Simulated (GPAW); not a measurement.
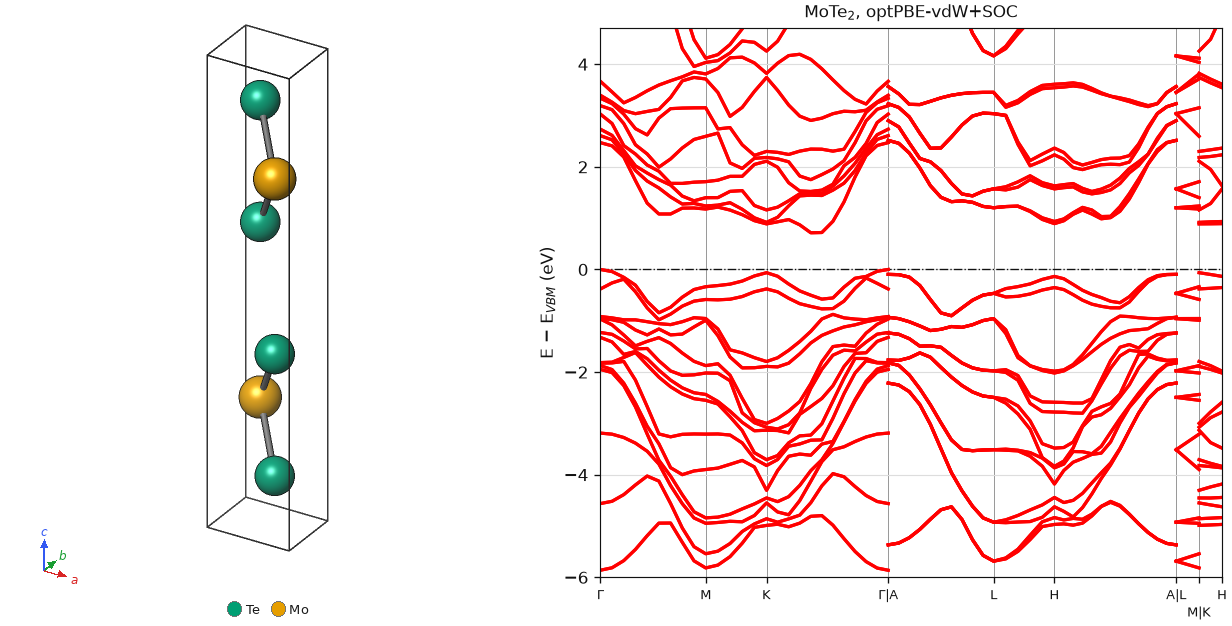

Band structure, beside the structure. Energies are counted from the top of the valence band.

System: MoTe2, space group P6_3/mmc, 6 atoms in the cell; a = 3.518 Å, c = 13.974 Å (hexagonal axes).

Level of theory: optPBE-vdW, GPAW PAW data sets (gpaw-data 1.2.1), spin-orbit coupling, no magnetisation, 5×5×2 k mesh, 600 eV cutoff, Fermi-Dirac smearing of 0.05 eV; code GPAW 26.7.0.

Question: Metal, semiconductor or insulator, and what is the gap?

Answer: The bands leave a gap. The gap along this path is 0.72 eV and indirect, from the valence-band top at Γ to the conduction-band bottom between K and Γ; the smallest direct gap is 0.95 eV, at K. At K the top valence band lies only 0.06 eV lower.

Question: How much do the top valence band and the lowest conduction band disperse along the path?

Answer: The top valence band spans 0.9 eV and the lowest conduction band 1.8 eV.

Question: What are the direct gaps at Γ, K and M?

Answer: The direct gaps are 2.47 eV at Γ, 0.95 eV at K and 1.51 eV at M.

The k mesh is coarse. Spin-orbit coupling was added after a scalar SCF, so levels and gaps hold it while energy, forces, pressure and moments don't. This program's spin-orbit splittings come out too wide for heavy elements. The PAW data sets were made with another functional. LDA, GGA and most meta-GGA functionals understate gaps.

The optPBE-vdW band structure behind this (6 atoms in its input) needed 2.6 min on one thread of Intel Xeon Platinum 8488C (Sapphire Rapids). The host was shared, so the time is rough.
